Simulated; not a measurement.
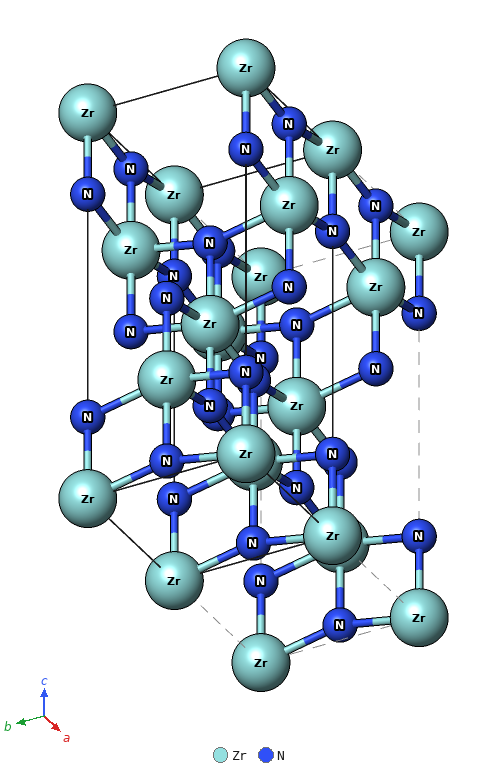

Ball-and-stick model, viewed from a general direction. The solid frame is a single conventional unit cell within a 2×1×1 block. Cell: a = 4.136 Å, b = 4.136 Å, c = 10.340 Å, α = 90.00°, β = 90.00°, γ = 90.00°.

What structure is drawn here?

- It has the composition ZrN₂.
- Space group: I4_1/amd (No. 141). Lattice: body-centred tetragonal.
- Among the common structure types it is anatase.
- With Z = 4, the cell contains 4 Zr, 8 N.
- Each Zr atom is coordinated by six N in a distorted octahedral arrangement at about 2.1 to 2.2 Å. About every N there are three Zr at about 2.1 to 2.2 Å. Some metal-metal contacts may not be counted.
- The bonds build a three-dimensional framework.

Its origin is a structure listed in the Materials Project, with elements exchanged, so it need not be a known form of the compound. It was relaxed with the program, DFT LDA, scalar-relativistic, plane waves, PAW.

Cost: the LDA cell relaxation behind this (6 atoms in its input) took 1.8 min on one thread of virtual AMD Turin (Zen 5), with a peak memory of 0.63 GiB. The host was shared, and the program was a development build.
